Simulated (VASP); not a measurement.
Run report: WO$_{3}$, band-structure calculation

System: WO$_{3}$ (4 atoms in the cell).
Method: DFT, r2SCAN, plane waves, PAW (VASP 6.6.1).

The structure derives from a Materials Project entry. The geometry comes from this level: r2SCAN (a point of a series of strains). It belongs to a series of runs on one base structure; here: hydrostatic strain -2.1%.

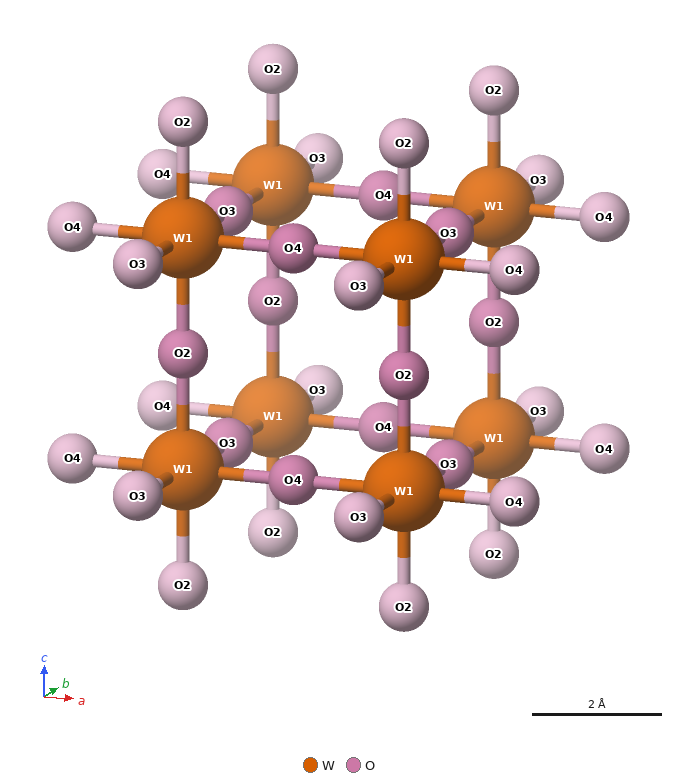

*The structure as given in the input (ball-and-stick view of the cell of the calculation, seen slightly off an axis; neighbours outside the cell are drawn fainter; atoms are numbered from 1 in the order of the input).*

INCAR:
```
ENCUT = 520.000000
SIGMA = 0.010000
EDIFF = 1.00e-07
ALGO = Normal
METAGGA = R2SCAN
PREC = Accurate
IBRION = -1
ISIF = 2
ISMEAR = 0
NBANDS = 24
NELM = 120
NSW = 0
LASPH = .TRUE.
LCHARG = .TRUE.
LELF = .TRUE.
LWAVE = .FALSE.
LREAL = .FALSE.
```

KPOINTS:
```
KPOINTS created by Atomic Simulation Environment
0
Gamma
6 6 6
0 0 0
```

KPOINTS_OPT:
```
special points
4
Reciprocal
0.0000000000 0.0000000000 0.0000000000 1
0.0000000000 0.5000000000 0.0000000000 1
0.5000000000 0.5000000000 0.0000000000 1
0.5000000000 0.5000000000 0.5000000000 1
```

POSCAR:
```
W  O
 1.0000000000000000
     3.7182237491999999    0.0000000000000000    0.0000000000000000
     0.0000000000000000    3.7182237491999999    0.0000000000000000
     0.0000000000000000    0.0000000000000000    3.7182237491999999
 W   O
   1   3
Cartesian
  0.0000000000000000  0.0000000000000000  0.0000000000000000
  0.0000000000000000  0.0000000000000000  1.8591118745999999
  0.0000000000000000  1.8591118745999999  0.0000000000000000
  1.8591118745999999  0.0000000000000000  0.0000000000000000
```

Run on 1 CPU thread, shared host.

Command:
```bash
mpirun -np 1 vasp_std
```

OSZICAR:
```
N       E                     dE             d eps       ncg     rms          rms(c)
DAV:   1     0.239633369540E+03    0.23963E+03   -0.17128E+04   960   0.141E+03
DAV:   2    -0.802518324917E+02   -0.31989E+03   -0.30056E+03  1136   0.406E+02
DAV:   3    -0.969841444221E+02   -0.16732E+02   -0.16636E+02  1192   0.964E+01
DAV:   4    -0.971501465859E+02   -0.16600E+00   -0.16598E+00  1032   0.107E+01
DAV:   5    -0.971520367965E+02   -0.18902E-02   -0.18902E-02  1200   0.111E+00    0.574E+01
DAV:   6    -0.778409202730E+02    0.19311E+02   -0.17014E+01  1032   0.477E+01    0.107E+01
DAV:   7    -0.780070475404E+02   -0.16613E+00   -0.10579E+00  1048   0.782E+00    0.940E+00
DAV:   8    -0.780211246064E+02   -0.14077E-01   -0.18625E-01  1048   0.452E+00    0.586E+00
DAV:   9    -0.780067939129E+02    0.14331E-01   -0.25847E-02  1000   0.157E+00    0.748E-01
DAV:  10    -0.780068725435E+02   -0.78631E-04   -0.18719E-03  1104   0.343E-01    0.133E-01
DAV:  11    -0.780069404698E+02   -0.67926E-04   -0.11483E-04  1088   0.860E-02    0.120E-01
DAV:  12    -0.780069418867E+02   -0.14169E-05   -0.58808E-05  1008   0.771E-02    0.951E-03
DAV:  13    -0.780069434380E+02   -0.15513E-05   -0.38605E-06  1080   0.164E-02    0.395E-03
DAV:  14    -0.780069433681E+02    0.69874E-07   -0.81700E-07  1144   0.785E-03
   1 F= -.78006943E+02 E0= -.78006943E+02  d E =0.000000E+00
       N       E                     dE             ncg
DAV:   1     0.175907548652E+03   -0.41582E+04      192
DAV:   2    -0.105413220750E+04   -0.12300E+04      240
DAV:   3    -0.111419547832E+04   -0.60063E+02      232
DAV:   4    -0.111482268513E+04   -0.62721E+00      232
DAV:   5    -0.111483206767E+04   -0.93825E-02      232
DAV:   6    -0.111483238219E+04   -0.31452E-03      224
DAV:   7    -0.111483239673E+04   -0.14537E-04      232
DAV:   8    -0.111483239750E+04   -0.77120E-06      216
DAV:   9    -0.111483239755E+04   -0.42369E-07      200
```

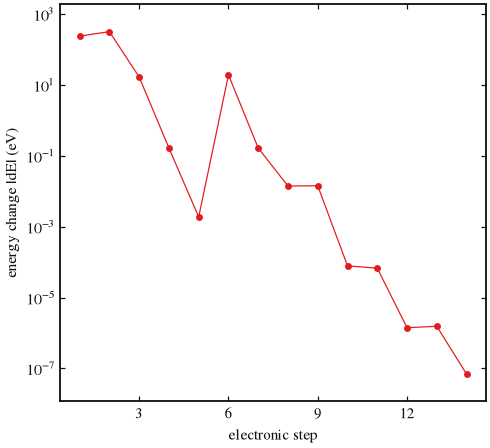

*Convergence of the self-consistent field: energy change |dE| against the electronic step.*

It takes 14 electronic steps. The density is held fixed in the first few steps, and dE rises again when its update begins.

Parts of OUTCAR:
```
k-points           NKPTS =     20   k-points in BZ     NKDIM =     20   number of bands    NBANDS=     24

   NELECT =      32.0000    total number of electrons

   dimension x,y,z NGX =    28 NGY =   28 NGZ =   28
   dimension x,y,z NGXF=    56 NGYF=   56 NGZF=   56

  energy-cutoff  :      520.00
  volume of cell :       51.41
      direct lattice vectors                 reciprocal lattice vectors
     3.718223749  0.000000000  0.000000000     0.268945622  0.000000000  0.000000000
     0.000000000  3.718223749  0.000000000     0.000000000  0.268945622  0.000000000
     0.000000000  0.000000000  3.718223749     0.000000000  0.000000000  0.268945622

 k-points in reciprocal lattice and weights: KPOINTS created by Atomic Simulation Env
   0.00000000  0.00000000  0.00000000       0.005
   0.16666667  0.00000000  0.00000000       0.028
   0.33333333  0.00000000  0.00000000       0.028
   0.50000000  0.00000000  0.00000000       0.014
   0.16666667  0.16666667  0.00000000       0.056
   0.33333333  0.16666667  0.00000000       0.111
   0.50000000  0.16666667  0.00000000       0.056
   0.33333333  0.33333333  0.00000000       0.056
   0.50000000  0.33333333  0.00000000       0.056
   0.50000000  0.50000000  0.00000000       0.014
   0.16666667  0.16666667  0.16666667       0.037
   0.33333333  0.16666667  0.16666667       0.111
   0.50000000  0.16666667  0.16666667       0.056
   0.33333333  0.33333333  0.16666667       0.111
   0.50000000  0.33333333  0.16666667       0.111
   0.50000000  0.50000000  0.16666667       0.028
   0.33333333  0.33333333  0.33333333       0.037
   0.50000000  0.33333333  0.33333333       0.056
   0.50000000  0.50000000  0.33333333       0.028
   0.50000000  0.50000000  0.50000000       0.005

 E-fermi :   2.1555

 k-point     1 :       0.0000    0.0000    0.0000
  band No.  band energies     occupation
      1     -74.7340      2.00000
      2     -38.2914      2.00000
      3     -38.2914      2.00000
      4     -38.2914      2.00000
      5     -17.9433      2.00000
      6     -17.2018      2.00000
      7     -17.2018      2.00000
      8      -1.3823      2.00000
      9      -1.3823      2.00000
     10      -1.3823      2.00000
     11       0.5170      2.00000
     12       0.5170      2.00000
     13       0.5170      2.00000
     14       0.7361      2.00000
     15       0.7361      2.00000
     16       0.7361      2.00000
     17       2.9157      0.00000
     18       2.9157      0.00000
     19       2.9157      0.00000
     20       8.4929      0.00000
     21       8.4929      0.00000
     22       9.1995      0.00000
     23      17.1871      0.00000
     24      17.1871      0.00000

 k-point     2 :       0.1667    0.0000    0.0000
  band No.  band energies     occupation
      1     -74.7337      2.00000
      2     -38.3214      2.00000
      3     -38.2901      2.00000
      4     -38.2901      2.00000
      5     -17.8156      2.00000
      6     -17.1957      2.00000
      7     -16.9353      2.00000
      8      -2.3530      2.00000
      9      -1.4606      2.00000
     10      -1.4606      2.00000
     11      -0.1782      2.00000
     12      -0.1782      2.00000
     13      -0.0835      2.00000
     14       0.4290      2.00000
     15       0.6765      2.00000
     16       0.6765      2.00000
     17       2.9319      0.00000
     18       4.1352      0.00000
     19       4.1352      0.00000
     20       8.4964      0.00000
     21       9.5931      0.00000
     22      10.0469      0.00000
     23      16.4470      0.00000
     24      17.6694      0.00000

 k-point     3 :       0.3333    0.0000    0.0000
  band No.  band energies     occupation
      1     -74.7332      2.00000
      2     -38.3807      2.00000
      3     -38.2875      2.00000
      4     -38.2875      2.00000
      5     -17.6942      2.00000
      6     -17.1831      2.00000
      7     -16.1417      2.00000
      8      -4.6171      2.00000
      9      -1.7813      2.00000
     10      -1.7813      2.00000
     11      -0.7839      2.00000
     12      -0.7839      2.00000
     13      -0.6974      2.00000
     14       0.2583      2.00000
     15       0.6827      2.00000
     16       0.6827      2.00000
     17       2.9645      0.00000
     18       5.9299      0.00000
     19       5.9299      0.00000
     20       8.5033      0.00000
     21      10.7813      0.00000
     22      11.9428      0.00000
     23      14.9448      0.00000
     24      18.7850      0.00000

 k-point     4 :       0.5000    0.0000    0.0000
  band No.  band energies     occupation
      1     -74.7329      2.00000
      2     -38.4100      2.00000
      3     -38.2862      2.00000
      4     -38.2862      2.00000
      5     -17.6622      2.00000
      6     -17.1769      2.00000
      7     -15.6199      2.00000
      8      -5.7623      2.00000
      9      -2.0056      2.00000
     10      -2.0056      2.00000
     11      -0.8966      2.00000
     12      -0.8966      2.00000
     13      -0.8839      2.00000
     14       0.1756      2.00000
     15       0.6878      2.00000
     16       0.6878      2.00000
     17       2.9810      0.00000
     18       6.7677      0.00000
     19       6.7677      0.00000
     20       8.5067      0.00000
     21      12.0300      0.00000
     22      12.1030      0.00000
     23      14.0984      0.00000
     24      19.4645      0.00000

 k-point     5 :       0.1667    0.1667    0.0000
  band No.  band energies     occupation
      1     -74.7334      2.00000
      2     -38.3203      2.00000
      3     -38.3199      2.00000
      4     -38.2888      2.00000
      5     -17.6645      2.00000
      6     -17.0203      2.00000
      7     -16.8606      2.00000
      8      -2.4308      2.00000
      9      -2.3600      2.00000
     10      -1.5090      2.00000
     11      -1.2647      2.00000
     12      -0.4686      2.00000
     13       0.0631      2.00000
     14       0.1827      2.00000
     15       0.1960      2.00000
     16       0.7119      2.00000
     17       4.0621      0.00000
     18       4.2259      0.00000
     19       4.8057      0.00000
     20       9.1702      0.00000
     21      10.1967      0.00000
     22      10.7377      0.00000
     23      16.6117      0.00000
     24      17.0750      0.00000

 [... the levels of 14 k-points are left out ...]

 k-point    20 :       0.5000    0.5000    0.5000
  band No.  band energies     occupation
      1     -74.7306      2.00000
      2     -38.3986      2.00000
      3     -38.3986      2.00000
      4     -38.3986      2.00000
      5     -15.5371      2.00000
      6     -15.5371      2.00000
      7     -15.5371      2.00000
      8      -6.0078      2.00000
      9      -6.0078      2.00000
     10      -4.9832      2.00000
     11      -4.0730      2.00000
     12      -4.0730      2.00000
     13      -4.0730      2.00000
     14       1.8867      2.00000
     15       1.8867      2.00000
     16       1.8867      2.00000
     17       8.3605      0.00000
     18       8.3605      0.00000
     19       8.3605      0.00000
     20      11.1451      0.00000
     21      16.2947      0.00000
     22      16.2947      0.00000
     23      17.2756      0.00000
     24      17.2756      0.00000

  Total        6.8492295      6.8492295      6.8492295      0.0000000     -0.0000000      0.0000000
  in kB      213.4743709    213.4743709    213.4743709      0.0000000     -0.0000000      0.0000000
  external PRESSURE =     213.4743709 kB  Pullay stress =       0.0000000 kB

 POSITION                                       TOTAL-FORCE (eV/Angst)
 -----------------------------------------------------------------------------------
      0.00000      0.00000      0.00000         0.000000      0.000000      0.000000
      0.00000      0.00000      1.85911         0.000000      0.000000      0.000000
      0.00000      1.85911      0.00000         0.000000      0.000000      0.000000
      1.85911      0.00000      0.00000         0.000000      0.000000      0.000000
 -----------------------------------------------------------------------------------
    total drift:                               -0.000000      0.000000     -0.000000

  FREE ENERGIE OF THE ION-ELECTRON SYSTEM (eV)
  ---------------------------------------------------
  free  energy   TOTEN  =       -78.0069433681 eV

  energy  without entropy=      -78.0069433681  energy(sigma->0) =      -78.00694337
```

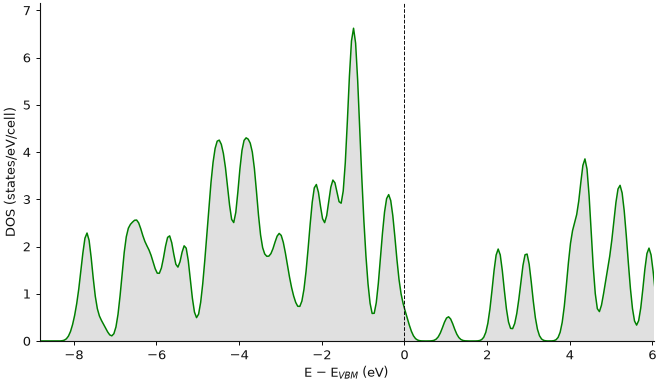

*Density of states (the curve is built from the levels of the k mesh with Gaussians 0.3 eV wide, which also blur the band edges), with energies from the valence-band top.*

There is a gap of 1.03 eV on the k-point mesh. Small ripples come from the finite k-point mesh.

Key numbers:

| quantity | value |
| --- | --- |
| outcome | converged |
| space group (tolerance 0.01 Å) | Pm-3m (221) |
| electrons treated | 32 |
| free energy | −78.0069 eV |
| Fermi energy | 2.155 eV |
| band gap | 1.03 eV |
| pressure | 21.35 GPa |
| largest force (length of the vector) | under 0.001 eV/Å |
| wall time | 70 s |
| peak memory | 0.19 GiB |

Notes:

Spin–orbit coupling is left out, which matters for W. The cell is under a pressure of 21 GPa at this level, so it is not at its volume of zero pressure.

Hardware: one MPI rank of Intel Xeon Platinum 8488C. The machine was shared with other jobs.
